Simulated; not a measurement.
**Band-structure calculation of AgCl**

- system: AgCl (Cmcm, 4 atoms in the cell)
- method: DFT, PBE, all-electron LAPW, scalar-relativistic, no spin polarisation

The structure derives from a Materials Project entry. It belongs to a series of runs on one base structure; here: zz strain of -1 %.

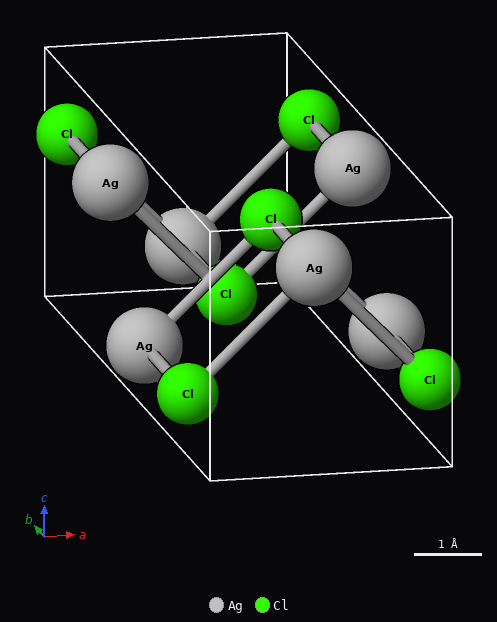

*The input geometry (ball-and-stick view of the cell 2 times as large as that of the calculation, set on its symmetry axes, seen slightly off an axis).*

Key numbers

| quantity | value |
| --- | --- |
| outcome | converged |
| space group (tolerance 0.01 Å) | Cmcm (63) |
| electrons in bands | 68 |
| free energy | −314430.1975 eV |
| Fermi energy | 10.147 eV |
| pressure | 2.34 GPa |
| electronic character | gap of 0.47 eV |
| largest force (length of the vector) | 0.021 eV/Å |
| hardware | 1 thread of Arm Neoverse V1, 24 GiB of memory available, shared host |
| wall time | 99 s |
| peak memory | 0.82 GiB |

Input file
```yaml
crystal:
  lattice:
    - [1.870909703, -5.5565952358, 0.0]
    - [1.870909703, 5.5565952358, 0.0]
    - [0.0, 0.0, 3.8847969765]
  atoms:
    - { symbol: Ag, position: [0.3965554, 0.6034446, 0.75] }
    - { symbol: Ag, position: [0.6034446, 0.3965554, 0.25] }
    - { symbol: Cl, position: [0.86544873, 0.13455127, 0.25] }
    - { symbol: Cl, position: [0.13455127, 0.86544873, 0.75] }
kpoints:
  mp_grid: { grid: [9, 9, 8] }
  band_path:
    path:
      - [0.0, 0.0, 0.0]
      - [-0.5, 0.5, 0.0]
      - [-0.2783418463, 0.7216581537, 0.0]
      - [0.2783418463, 0.2783418463, 0.0]
      - [0.0, 0.0, 0.0]
      - [0.0, 0.0, 0.5]
      - [0.2783418463, 0.2783418463, 0.5]
      - [-0.2783418463, 0.7216581537, 0.5]
      - [-0.5, 0.5, 0.5]
    npoints: 5
scf:
  occupations: { method: fermi_dirac, width: 0.03 }
hamiltonian:
  xc: pbe
  pseudopotentials: { kind: all_electron, lapw: { basis_error: 0.001 } }
output:
  forces: true
  stress: true
  eigenvalues: true
```

Launch command:
```bash
dft run input.yaml --threads 1 --pin off --max-ram 6144MiB --backend cpu --events-out ev --progress --plain --runs-dir out
```

The program's output
```
LAPW: plane waves up to 7.592 Å⁻¹, error target 1.0e-3 eV per atom; small_component_spin mean_spin; Cl in spheres of 1.217 Å, 15 of its electrons in bands, Dirac shells []; Ag in spheres of 1.502 Å, 19 of its electrons in bands, Dirac shells [] (how accurate: hamiltonian.pseudopotentials.lapw.basis_error, Limitations)
Engine: dft, aarch64-unknown-linux-gnu
Pseudopotentials: kind: all_electron
Pseudopotential: Ag, LAPW, valence charge 19, lapw/all_electron/scalar/gaussian/Ag, Koelling and Harmon's equation, gaussian nucleus
Pseudopotential: Cl, LAPW, valence charge 15, lapw/all_electron/scalar/gaussian/Cl, Koelling and Harmon's equation, gaussian nucleus
Functional definition: PBE
  parameter kappa = 0.804
  parameter beta = 0.06672455060314922
  exchange = pbe_x(kappa = kappa, mu = beta*pi^2/3)
  correlation = pbe_c(beta = beta)
Crystal: 4 atoms, lattice volume = 80.772 Å³
Basis set: ecut = 219.59338850136174 eV, 613 PW (Γ), FFT grids on a1+a2, a2, a3, exchange–correlation at level 2
Bands: 41, of which v1, the nominal top of the filled ones, is band 34 counted from 1 (33 counted from 0)
Symmetry: 8 space group operations
Space group: Cmcm (ITA 63), of the structure as read, at distance tolerance 4.3e-5 Å
k-points: 125 of 648
Non-local potential: Ag, projectors of the file, none
Non-local potential: Cl, projectors of the file, none
Initial density: superposition of atomic densities (chi_scale 0.1, normalization cell, long waves kept (reshape's long-wave potential 0.08 eV rms))
Initial wavefunctions: plane waves of lowest kinetic energy (no species holds an atomic orbital)
Functional: x = pbe(κ = 0.804, μ = 0.2195149727645171), c = pbe(β = 0.06672455060314922)
iter 1 solved again at ethr=1.39e-3 eV; its pass at ethr=1.00e-1 eV (dr2=9.46e-1 eV) is discarded
SCF iter   1: F=—  HF=-314430.694857 eV  |F-HF|=—  |Δ(HF+E_count)|=         —  Δρ=2.38e-2  dr2=9.48e-1  ethr=1.39e-3  ⟨swp⟩=2.0  Hψ=33744  notcnv=0
preconditioner: auto → Resta (q_TF=auto, 2.651 Å⁻¹)  ε∞=6.4  [insulator: Δε(μ)=0.404 eV  Ē_g=10.636 eV  σ=0.030 eV  W_gap=1.00  n_scr=26 (ndim 8)  ℏωp=24.8 eV  f_vac=0.031  D(μ)=0.00/eV (n_scr^D=0)  ε∞_Penn≈6.4]
SCF iter   2: F=—  HF=-314430.242599 eV  |F-HF|=—  |Δ(HF+E_count)|=   4.52e-1  Δρ=9.02e-3  dr2=1.40e-1  ethr=1.39e-3  ⟨swp⟩=3.0  Hψ=16206  notcnv=0
SCF iter   3: F=—  HF=-314430.216608 eV  |F-HF|=—  |Δ(HF+E_count)|=   2.60e-2  Δρ=7.46e-3  dr2=9.99e-2  ethr=2.06e-4  ⟨swp⟩=2.0  Hψ=15601  notcnv=0
SCF iter   4: F=—  HF=-314430.195674 eV  |F-HF|=—  |Δ(HF+E_count)|=         —  Δρ=2.85e-3  dr2=1.43e-2  ethr=1.47e-4  ⟨swp⟩=2.0  Hψ=15877  notcnv=0
the basis was enlarged: its passes take 348.1 KiB over the memory plan, 1 of 1 planned eigensolver slots
iter 5 solved again at ethr=3.53e-7 eV; its pass at ethr=2.11e-5 eV (dr2=2.40e-4 eV) is discarded
SCF iter   5: F=—  HF=-314430.197275 eV  |F-HF|=—  |Δ(HF+E_count)|=   1.60e-3  Δρ=5.83e-4  dr2=2.39e-4  ethr=3.53e-7  ⟨swp⟩=2.0  Hψ=26093  notcnv=0
SCF iter   6: F=—  HF=-314430.197507 eV  |F-HF|=—  |Δ(HF+E_count)|=   2.32e-4  Δρ=1.69e-4  dr2=3.02e-5  ethr=3.52e-7  ⟨swp⟩=3.0  Hψ=15390  notcnv=0
SCF iter   7: F=—  HF=-314430.197522 eV  |F-HF|=—  |Δ(HF+E_count)|=   1.51e-5  Δρ=5.67e-5  dr2=4.46e-6  ethr=4.44e-8  ⟨swp⟩=2.7  Hψ=15132  notcnv=0
SCF iter   8: F=—  HF=-314430.197522 eV  |F-HF|=—  |Δ(HF+E_count)|=   3.63e-8  Δρ=1.62e-5  dr2=4.02e-7  ethr=6.56e-9  ⟨swp⟩=2.9  Hψ=15159  notcnv=0
SCF iter   9: F=-314430.197522 eV  HF=-314430.197522 eV  |F-HF|=5.88e-9  |Δ(HF+E_count)|=   5.75e-8  Δρ=7.35e-6  dr2=6.25e-8  ethr=5.91e-10  ⟨swp⟩=2.7  Hψ=15122  notcnv=0
SCF 1 converged in 9 iterations: F = -314430.197522 eV  dr2 = 6.25e-8
NSCF: frozen V_eff on 41 k-points
SCF converged after 9 iterations
Free energy (F): -314430.197522 eV
Harris-Foulkes:  -314430.197522 eV  (|F-HF|=5.88e-9)
Internal energy: -314430.197520 eV  (E = F + TS)
E sigma→0 (E₀):  -314430.197521 eV
Entropy (-TS):   -0.000002 eV (-0.000 meV/atom)
Fermi energy:    10.146755 eV
--- Per-component energies (eV) ---
  E_band       = -3680.634287
  E_kinetic    = 327744.078101
  E_xc         = -9669.184170
  E_electrostatic = -632505.091451  (all electrons and nuclei)
  E_smearing   = -0.000002  (= −TS)
  E_closure    = 0.000000  (closes the sum)
  E_atoms      = -314419.622190  (free atoms, spherical and without spin; not in F)
  Σ components = -314430.197522   (vs F -314430.197522, Δ=0.00e0)
  Basis errors (estimates in eV, not in F): energy 3.8e-4 per atom: plane waves 3.4e-4 (1.8e-4 summed), levels above the bands 4.2e-117, relativity 8.2e-8, radial functions 3.9e-5, core shells 1.6e-7; eigenvalues (radial functions only) 3.9e-6; not estimated: angular momenta, meshes, grids; target (lapw.basis_error) 1.0e-3; muffin-tin radii Cl 1.217 Å, Ag 1.502 Å
--- Forces (eV/Å), atoms counted from 1 ---
  atom   1  Ag    -0.00000000     0.00982862     0.00000000
  atom   2  Ag     0.00000000    -0.00982862     0.00000000
  atom   3  Cl    -0.00000000     0.02113832     0.00000000
  atom   4  Cl     0.00000000    -0.02113832     0.00000000
  max |Σ_I F_I| component: 6.94e-18 eV/Å
--- Stress (GPa, compression-positive) ---
        2.340286       0.000000      -0.000000
        0.000000       2.215562      -0.000000
       -0.000000      -0.000000       2.478791
  P = ⅓ Tr σ = 2.3449 GPa (23.449 kbar)
--- Band table (eV; the first three rows and the last of 125) ---
  k-point 0: bands = ["-235.9774", "-235.9774", "-174.9144", "-174.9144", "-174.9042", "-174.9042", "-174.8640", "-174.8640", "-80.2169", "-80.2137", "-43.7832", "-43.7534", "-43.7522", "-43.7323", "-43.7153", "-43.7110", "-5.3694", "-4.7527", "5.2762", "6.3871", "6.5557", "6.6908", "6.7182", "6.9546", "7.0562", "7.1332", "7.3331", "7.3616", "7.4450", "7.5276", "7.6263", "8.0622", "8.1977", "8.3507", "10.3524", "13.0157", "17.5854", "18.2036", "19.7766", "19.9506", "19.9736"]
  k-point 1: bands = ["-235.9774", "-235.9774", "-174.9144", "-174.9144", "-174.9042", "-174.9042", "-174.8640", "-174.8640", "-80.2167", "-80.2138", "-43.7826", "-43.7587", "-43.7475", "-43.7327", "-43.7151", "-43.7112", "-5.3201", "-4.7446", "5.3155", "6.0394", "6.2417", "6.5711", "6.6126", "6.6127", "6.9088", "7.0982", "7.3224", "7.3821", "7.5457", "7.6894", "8.0899", "8.1740", "8.2264", "8.5117", "10.9256", "13.4139", "17.6539", "17.8733", "19.2583", "19.4312", "19.5310"]
  k-point 2: bands = ["-235.9774", "-235.9774", "-174.9144", "-174.9144", "-174.9042", "-174.9042", "-174.8640", "-174.8640", "-80.2164", "-80.2141", "-43.7810", "-43.7646", "-43.7433", "-43.7339", "-43.7146", "-43.7116", "-5.1875", "-4.7357", "5.3644", "5.4003", "5.8451", "6.0381", "6.0775", "6.4371", "7.0339", "7.0613", "7.3728", "7.4648", "7.5603", "7.6948", "8.3013", "8.3764", "8.9696", "8.9844", "12.0198", "14.3767", "16.8719", "17.8148", "18.4918", "18.6001", "18.6769"]
  k-point 124: bands = ["-235.9774", "-235.9774", "-174.9144", "-174.9144", "-174.9042", "-174.9042", "-174.8640", "-174.8640", "-80.2152", "-80.2152", "-43.7750", "-43.7750", "-43.7373", "-43.7373", "-43.7130", "-43.7130", "-4.8404", "-4.8404", "4.3974", "4.3974", "5.6005", "5.6005", "5.9365", "5.9365", "7.3238", "7.3238", "7.4247", "7.4247", "8.0028", "8.0028", "9.0435", "9.0435", "9.7535", "9.7535", "13.5370", "13.5370", "16.7671", "16.7671", "18.0302", "18.0302", "18.6992"]
```

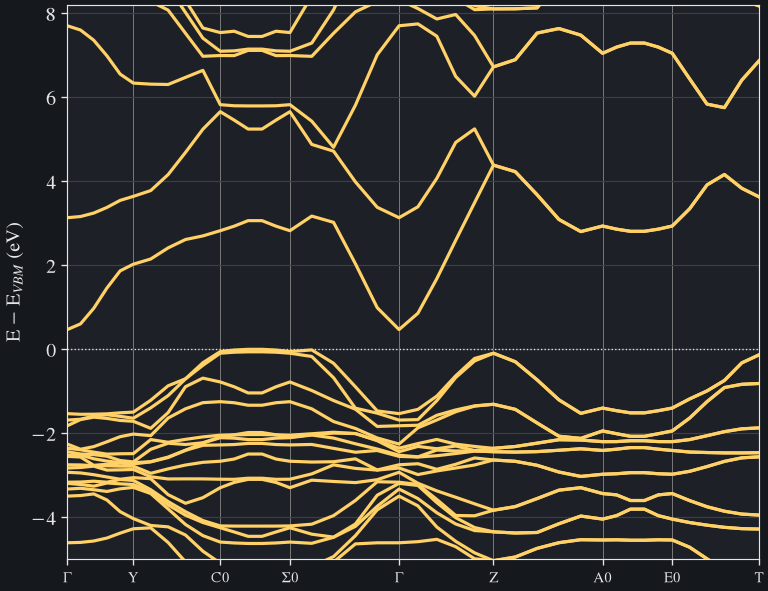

*Band structure along Γ–Y–C0–Σ0–Γ–Z–A0–E0–T, with energies from the valence-band top.*

There is a gap of 0.47 eV on this path, indirect, from between C0 and Σ0 to Γ.
